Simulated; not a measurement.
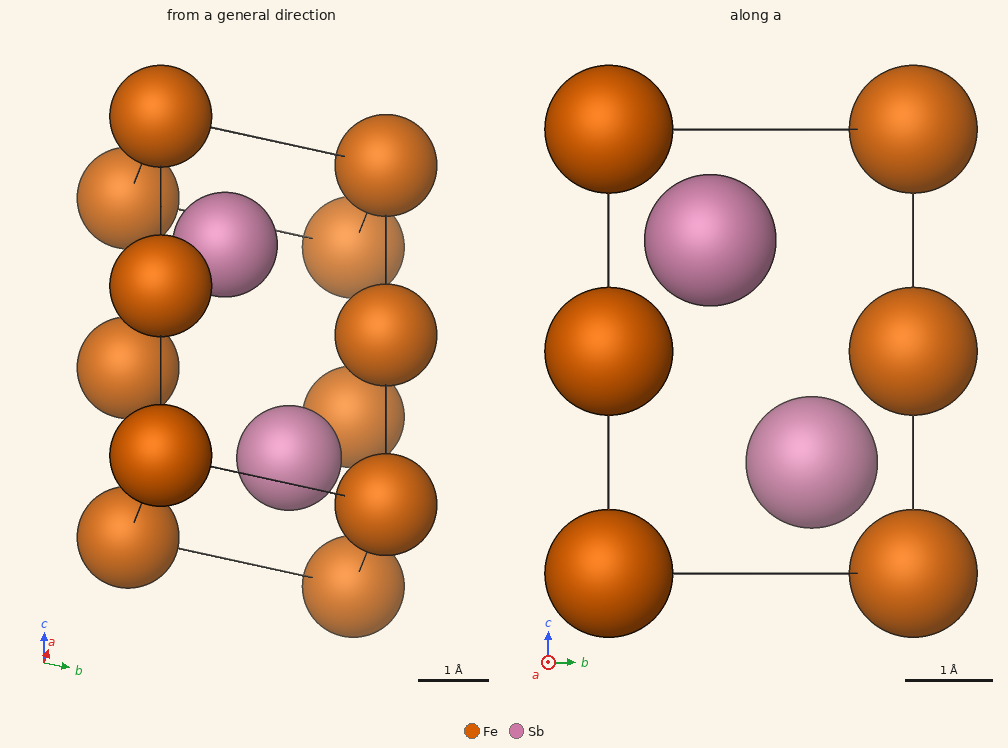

Spheres-only representation of a periodic structure, projected from a general direction and along the a axis. The conventional unit cell is outlined; an atom on or near a face, edge or corner is repeated at each equivalent position.

**What is the chemical formula?**

FeSb. The cell holds 2 Fe, 2 Sb, counting shared atoms by their share.

**What lattice type does the structure have?**

Primitive hexagonal.

**Name the space group.**

P6_3/mmc (No. 194), with Fe on 2a and Sb on 2c.

**Which textbook structure type do you recognise?**

Nickel arsenide (NiAs) type.

The model was built from a structure as deposited in the Crystallography Open Database. Earlier steps of the study may have refined or changed the cell and positions. The program was used for an electronic-structure calculation on it.

At this level of theory the cell isn't at rest (stretched, at -13 GPa), so its distances can differ from those at equilibrium, the more so the softer the solid.

Cost: the run behind this (4 atoms in its input) needed 6.4 s (wall time) on 2 threads of Arm Neoverse V2, with a peak memory of 0.39 GiB. The host was shared, so the time is rough. The program was a development build.
